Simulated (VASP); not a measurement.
```
Tl Bi Se
1.0
     4.28233    0.00000    0.00000
    -2.14116    3.70861    0.00000
     0.00000    0.00000   22.75494
Tl Bi Se
3 3 6
Direct
  0.33333 0.66667 0.16667
  0.00000 0.00000 0.50000
  0.66667 0.33333 0.83333
  0.00000 0.00000 0.00000
  0.66667 0.33333 0.33333
  0.33333 0.66667 0.66667
  0.66667 0.33333 0.07214
  0.33333 0.66667 0.40547
  0.00000 0.00000 0.73880
  0.00000 0.00000 0.26120
  0.66667 0.33333 0.59453
  0.33333 0.66667 0.92786
```

Space group R-3m; a structure from a database of computed crystals, not necessarily the ambient phase.

Method: Kohn-Sham DFT of a periodic cell, PBEsol, VASP PAW PBE potentials, recommended (VASP).

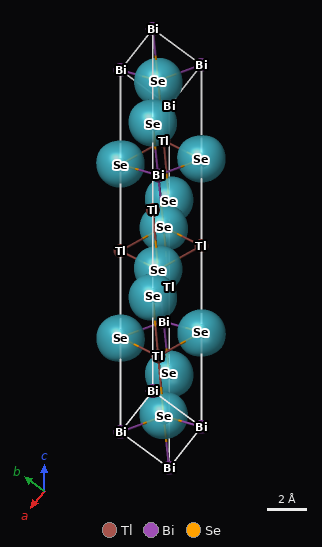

TlBiSe$_{2}$. Isosurface of the electron localisation function at 0.7 (cyan), seen at an oblique angle. Only the valence region is drawn (cores and ρ < 0.01 e/Å³ removed). Sticks mark near contacts.

Where are the electrons localised?

Answer. The surface consists of six regions wrapped around Se (the valence shell of each), counted in one cell of 12 atoms. Regions shared between cells count once.

Values along the shortest contacts:
Bi–Se (2.97 Å): the ELF is about 0.40 at the midpoint. Tl–Se (3.28 Å): the ELF is about 0.15 at the midpoint: no shared electron pair shows on this line.

Time and hardware: the PBEsol single point behind this (4 atoms in its input) needed 53 s (wall time) on one MPI rank of Intel Xeon Platinum 8488C (Sapphire Rapids). The command was `mpirun -np 1 vasp_std > vasp.out`. The host was shared, so the time is rough.
